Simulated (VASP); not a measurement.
# Energy of LiPb along an even scaling of the cell

System: LiPb (Pm-3m, 2 atoms in the cell).
Method: Kohn-Sham DFT of a periodic cell, PBE, VASP PAW PBE potentials, recommended, no spin polarisation (VASP 6.6.1).

The 7 runs differ only in the geometry, by an even scaling of the cell at fixed fractional positions. The structure derives from an entry of the Crystallography Open Database.

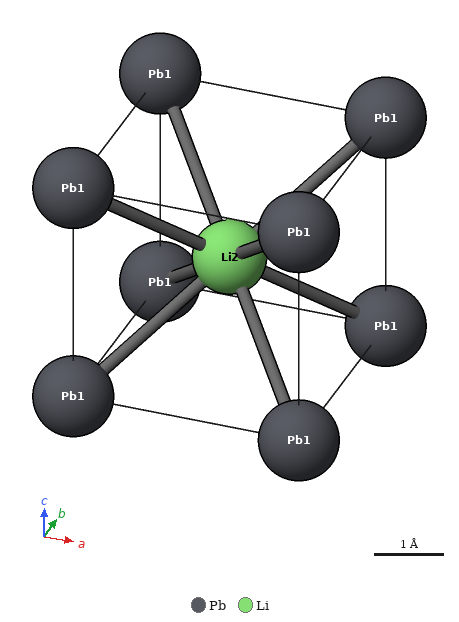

Figure 1. The structure of run 4 (ball-and-stick view of the cell of the calculation, seen at an oblique angle; atoms are numbered from 1 in the order of the input).

**INCAR of run 4**
```
SYSTEM = LiPb
  PREC = Accurate
  ENCUT = 520
  EDIFF = 1E-7
  ISMEAR = -1
  SIGMA = 0.05
  LREAL = .False.
  LASPH = .True.
  NELM = 100
  ALGO = Normal
  ISIF = 2
  LWAVE = .False.
  LCHARG = .True.
  GGA = PE
  LELF = .True.
  LVHAR = .True.
  NBANDS = 16
```

**KPOINTS of run 4**
```
Automatic mesh
0
Gamma
  8 8 8
  0 0 0
```

**POSCAR of run 4**
```
LiPb
1.0
    3.5220000000      0.0000000000      0.0000000000
    0.0000000000      3.5220000000      0.0000000000
    0.0000000000      0.0000000000      3.5220000000
Pb Li
1 1
Direct
    0.0000000000      0.0000000000      0.0000000000
    0.5000000000      0.5000000000      0.5000000000
```

Command:
```bash
cat potpaw_PBE.64/Pb_d/POTCAR potpaw_PBE.64/Li_sv/POTCAR > POTCAR
mpirun -np 1 vasp_std > vasp.out
```

Run 6 has the same physical settings and fractional positions; its lattice vectors (Å) are:
```
   3.568347    0.000000    0.000000
   0.000000    3.568347    0.000000
   0.000000    0.000000    3.568347
```

**Results, with one run withheld**

| run | volume per atom (Å³) | free energy per atom, from the lowest run given (meV) | pressure (GPa) |
| --- | --- | --- | --- |
| 1 | 20.534 | 27.84 | 4.15 |
| 2 | 20.971 | 17.58 | 3.17 |
| 3 | 21.407 | 9.88 | 2.28 |
| 4 | 21.844 | 4.48 | 1.48 |
| 5 | 22.281 | 1.15 | 0.76 |
| 6 | 22.718 | ? | ? |
| 7 | 23.155 | 0.00 | −0.49 |

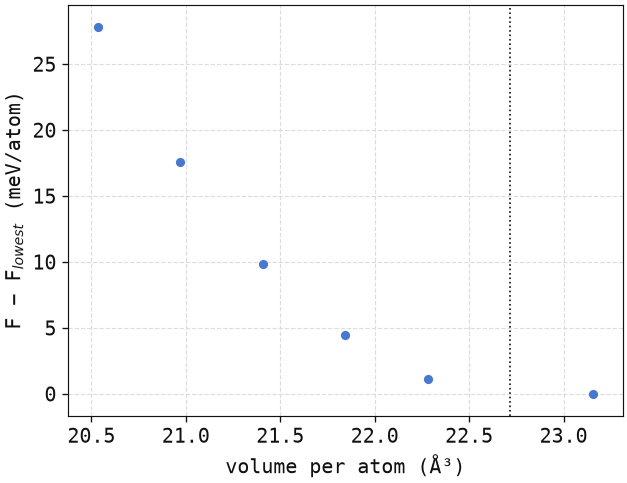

Figure 2. Free energy per atom of the runs given; the dotted line marks run 6.

What should run 6 give?

A cubic polynomial in V^(−2/3) (the Birch–Murnaghan form), fitted to the 6 runs given, misses them by at most 0.01 meV per atom. With x = V^(−2/3) − 0.12865 Å⁻², it reads F = 6.351 + 2990.1 x + 3.3355e+05 x² + 2.0296e+05 x³ (meV per atom). At run 6 it gives −0.28 meV per atom, and the run itself gives −0.27. The slope of the fit gives a pressure −dF/dV of 0.20 GPa there, and the run prints 0.10 GPa. The two needn't agree exactly: the fit is approximate, and the printed stress carries an error of its own. The fit has its minimum at 22.860 Å³ per atom, where V d²F/dV² gives 31.8 GPa: the bulk modulus at this level, since symmetry fixes the shape and the positions.

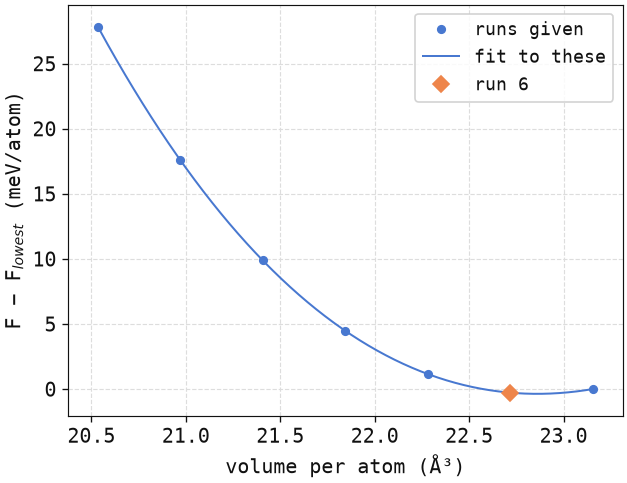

Figure 3. The fit and the withheld run.

**OSZICAR and lines of OUTCAR (run 6)**
```
N       E                     dE             d eps       ncg     rms          rms(c)
DAV:   1     0.132341557582E+03    0.13234E+03   -0.79279E+03  1128   0.114E+03
DAV:   2     0.320632290884E+01   -0.12914E+03   -0.12383E+03  1232   0.309E+02
DAV:   3    -0.589114299756E+01   -0.90975E+01   -0.89868E+01  2144   0.728E+01
DAV:   4    -0.604761278569E+01   -0.15647E+00   -0.15559E+00  1320   0.815E+00
DAV:   5    -0.605495973670E+01   -0.73470E-02   -0.73366E-02  1832   0.167E+00    0.108E+00
DAV:   6    -0.601459769848E+01    0.40362E-01   -0.51624E-02  1456   0.344E+00    0.518E-01
DAV:   7    -0.600561150119E+01    0.89862E-02   -0.18707E-02  1552   0.181E+00    0.156E-01
DAV:   8    -0.600491976884E+01    0.69173E-03   -0.13012E-03  1632   0.466E-01    0.157E-02
DAV:   9    -0.600492562149E+01   -0.58527E-05   -0.99530E-05  1656   0.959E-02    0.137E-02
DAV:  10    -0.600492143691E+01    0.41846E-05   -0.28098E-06  1496   0.141E-02    0.215E-03
DAV:  11    -0.600492221114E+01   -0.77423E-06   -0.65355E-07  1544   0.110E-02    0.592E-04
DAV:  12    -0.600492215037E+01    0.60767E-07   -0.15342E-08   936   0.100E-03
   1 F= -.60049222E+01 E0= -.59996574E+01  d E =-.105294E-01
[... from OUTCAR:]
  free energy    TOTEN  =        -6.00492215 eV
  energy without entropy =       -5.99439271  energy(sigma->0) =       -5.99965743
 E-fermi :   5.2467     XC(G=0):  -9.3661     alpha+bet :-11.4672
  free  energy   TOTEN  =        -6.0049221504 eV
  energy  without entropy=       -5.9943927142  energy(sigma->0) =       -5.99965743
```

Notes: Spin–orbit coupling is left out, which matters for Pb.

Wall time of the runs with 2 atoms in the input: PBE single point, 8.8 s; PBE equation of state (6 runs), 12 to 13 s each. They ran on one MPI rank of AMD EPYC 9R45 (Zen 5). This isn't a like-for-like benchmark. The hosts were shared, so the times are rough.
